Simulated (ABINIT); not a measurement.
System: HgSe (space group F-43m).

Method: plane-wave DFT, no spin polarisation; energies at scaled volumes of the given cell, shape and fractions fixed, counted from the fit's minimum, third-order Birch-Murnaghan fit (ABINIT 10.8.3). All runs: no spin polarisation.

- k mesh: 8×8×8
- occupations: Fermi–Dirac
- smearing width: 0.05 eV
- potentials: JTH PAW LDA v2.0
- wave cutoff: 544.2 eV

Describe the result: the pressure against volume, with one curve for each functional. The cases: LDA-PZ; LDA-Teter; LDA.

The fitted equilibrium volumes, smallest first, are LDA 27.963, LDA-PZ 27.974, LDA-Teter 27.993 Å³/atom. The fitted bulk moduli, smallest first, are LDA-Teter 57.9, LDA-PZ 58.1, LDA 58.1 GPa. For LDA-PZ, the pressure falls from 3.84 GPa at volume 26.38 Å³/atom to −3.14 GPa at 29.75 Å³/atom, and changes sign near 27.94 Å³/atom. For LDA-Teter, the pressure falls from 3.88 GPa at volume 26.38 Å³/atom to −3.10 GPa at 29.75 Å³/atom, and changes sign near 27.96 Å³/atom.

LDA-PZ:
```json
{"volume (Å³/atom)": "26.38", "pressure (GPa)": "3.84"}
{"volume (Å³/atom)": "26.94", "pressure (GPa)": "2.30"}
{"volume (Å³/atom)": "27.51", "pressure (GPa)": "0.93"}
{"volume (Å³/atom)": "28.07", "pressure (GPa)": "-0.28"}
{"volume (Å³/atom)": "28.63", "pressure (GPa)": "-1.35"}
{"volume (Å³/atom)": "29.19", "pressure (GPa)": "-2.30"}
{"volume (Å³/atom)": "29.75", "pressure (GPa)": "-3.14"}
```

LDA-Teter:
```json
{"volume (Å³/atom)": "26.38", "pressure (GPa)": "3.88"}
{"volume (Å³/atom)": "26.94", "pressure (GPa)": "2.34"}
{"volume (Å³/atom)": "27.51", "pressure (GPa)": "0.97"}
{"volume (Å³/atom)": "28.07", "pressure (GPa)": "-0.23"}
{"volume (Å³/atom)": "28.63", "pressure (GPa)": "-1.31"}
{"volume (Å³/atom)": "29.19", "pressure (GPa)": "-2.26"}
{"volume (Å³/atom)": "29.75", "pressure (GPa)": "-3.10"}
```

LDA:
```json
{"volume (Å³/atom)": "26.38", "pressure (GPa)": "3.81"}
{"volume (Å³/atom)": "26.94", "pressure (GPa)": "2.27"}
{"volume (Å³/atom)": "27.51", "pressure (GPa)": "0.91"}
{"volume (Å³/atom)": "28.07", "pressure (GPa)": "-0.30"}
{"volume (Å³/atom)": "28.63", "pressure (GPa)": "-1.37"}
{"volume (Å³/atom)": "29.19", "pressure (GPa)": "-2.31"}
{"volume (Å³/atom)": "29.75", "pressure (GPa)": "-3.15"}
```

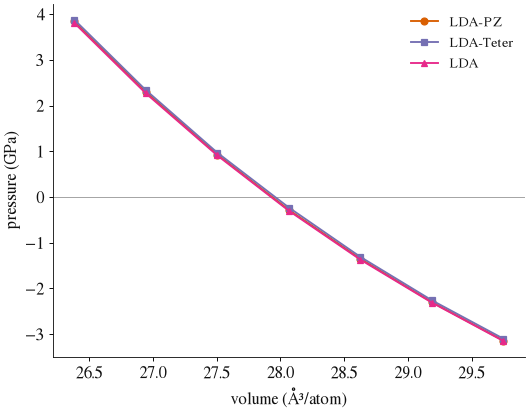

Caveats: pressures at fixed basis lie under the slope of the energies; spin-orbit coupling left out, heavy elements.

Wall time of the runs with 2 atoms in the input: LDA-PZ equation of state, 2.5 min on one thread of Arm Neoverse V2; LDA equation of state, 2.7 min on one thread of Arm Neoverse V2; LDA-Teter equation of state, 3.3 min on one thread of Arm Neoverse V1. Launch command: `abinit run.abi > log 2>&1`. Each time covers all that its run computed. The hosts were shared, so the times are rough.
